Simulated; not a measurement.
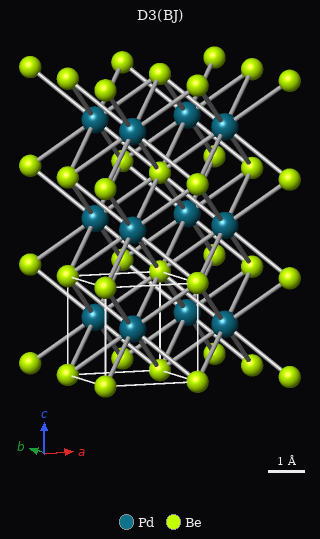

A crystal of BePd (set up in Pm-3m), relaxed (cell and atoms) with several dispersion corrections. The picture shows the result with D3(BJ). A ball-and-stick model of the cell of the calculation, repeated 2 × 2 × 3 with one cell outlined, seen slightly off an axis.

Computed with an electronic-structure code: PBE, built-in PAW. Set-up: plane-wave cutoff 420 eV; k-point mesh 9 × 9 × 9; occupations fermi-dirac; smearing width 0.05 eV; no spin polarisation; cell and atoms relaxed; force threshold 0.01 eV/Å.

```json
{"dispersion correction": "D3(BJ)", "volume (Å³/atom)": "10.845", "a (Å)": "2.789"}
{"dispersion correction": "D4", "volume (Å³/atom)": "11.045", "a (Å)": "2.806"}
{"dispersion correction": "none", "volume (Å³/atom)": "?", "a (Å)": "?"}
{"dispersion correction": "D3(BJ)-ATM", "volume (Å³/atom)": "10.960", "a (Å)": "2.799"}
```

Estimate the missing row from the others, and compare with the calculation.

With none the volume is the largest of the series, above D4 (11.045). The calculation gives 11.314 Å³/atom (a = 2.828 Å). In order of volume: D3(BJ) < D3(BJ)-ATM < D4 < none; the spread is 4.3 %.

Each member starts from this one structure; whether another phase lies lower wasn't checked.

Run times: 4 timed runs behind this (inputs of 2 atoms) took 2.1 to 3.1 s of wall time each, on 2 threads of Arm Neoverse V1. Among them: PBE cell relaxation, 2.1 s; PBE+D3(BJ) cell relaxation, 2.1 s; PBE+D4 cell relaxation, 3 s. Each time covers all that its run computed. The hosts were shared, so the times are rough. The program was a development build.
